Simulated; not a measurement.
**ZrO₂: density, localisation and related maps**

Input

```
crystal:
  lattice:
    - [3.3673557474, 0.0, 0.0]
    - [0.0, 3.6208126316, 0.0]
    - [0.0, 0.0, 5.28428118]
  atoms:
    - { symbol: Zr, position: [0.0058076479, 0.0, 0.0] }
    - { symbol: Zr, position: [0.5058076479, 0.5, 0.5] }
    - { symbol: O, position: [-0.0344121645, 0.5, 0.1925174606] }
    - { symbol: O, position: [0.0012981533, 0.5, 0.6925174606] }
    - { symbol: O, position: [0.4655878355, 0.0, 0.3074825394] }
    - { symbol: O, position: [0.5012981533, 0.0, 0.8074825394] }
basis:
  ecutwfc: 520.0
kpoints:
  mp_grid: { grid: [6, 6, 4] }
hamiltonian:
  xc: pbe
  pseudopotentials: { kind: paw, paw: { folder: soft_1 } }
scf:
  occupations: { method: gaussian, width: 0.05 }
output:
  forces: true
  stress: true
  eigenvalues: true
  write_density: true
  write_potential: true
  elf: true
  volumetric_format: npy
```

Command:

```sh
dft run input.yaml --threads 2 --pin off --max-ram 4096MiB --backend cpu --events-out ev --progress --plain --runs-dir out
```

Below, planes, directions and counts refer to the conventional cell (a = 3.62 Å, b = 5.28 Å, c = 3.37 Å, α = 90.00°, β = 90.00°, γ = 90.00°).

Space group Pmn2₁; changed on purpose from its base cell (mode 4 frozen in at -0.125 Å, normal strain along x -0.0700); not relaxed (largest force 1.8 eV/Å); computed pressure about 22 GPa in this cell; PAW files of the earlier set (soft_1).

Theory: DFT PBE, scalar-relativistic, plane waves, PAW.

In a PAW calculation such maps are meaningful between the atoms, not at the nuclei.

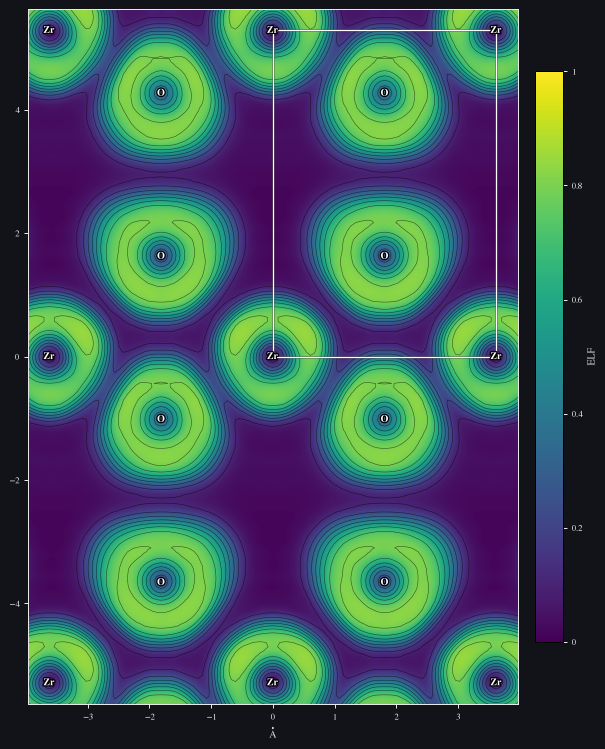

Figure 1. Electron localisation function on the (001) plane of the conventional cell.

> What does the map show?

- The plane passes through Zr and O nuclei.
- Zr–O (2.08 Å): the ELF peaks at about 0.85 in the valence shell of O, 0.6 Å from its nucleus, and drops to about 0.25 between the two atoms: no localised pair shows between them.
- The features right at Zr lie inside the PAW spheres, where the map follows smoothed inner orbitals and isn't to be read closely.

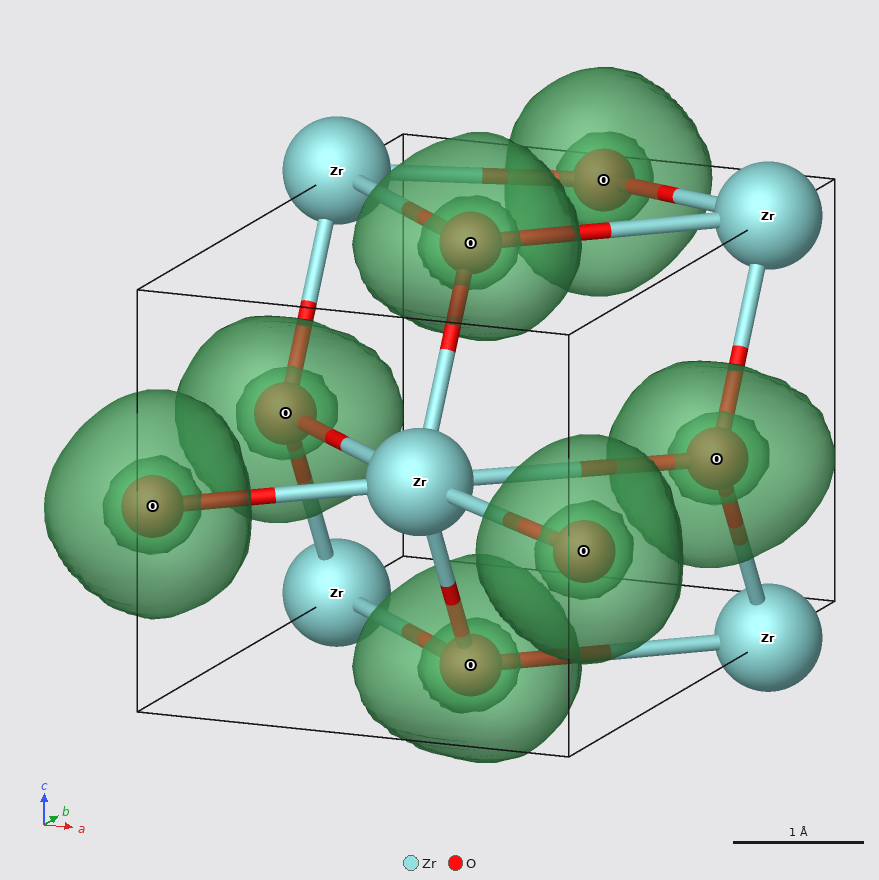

Figure 2. Isosurface of the electron localisation function at 0.7 (green), seen slightly off an axis. Core shells and regions of very low density are left out. Sticks mark near contacts.

> What do the ELF domains correspond to?

At this value the surface marks out four regions wrapped around O (the valence shell of each), counted in one cell of 6 atoms. Any copies at cell faces, edges or corners count once.


Zr–O (1.95 Å): the ELF peaks at about 0.80 in the valence shell of O, 0.6 Å from its nucleus, and drops to about 0.30 between the two atoms: no shared electron pair shows on this line.

> Does the calculation give a band gap?

It is gapped, with a Kohn–Sham gap of 4.3 eV on the k-point mesh, an upper bound to the gap of this method.

Run time: the PBE single point behind this (6 atoms in its input) took 15 s of wall time on 2 threads of Arm Neoverse N1, with a peak memory of 0.37 GiB. The host was shared, so the time is rough. The program was a development build.
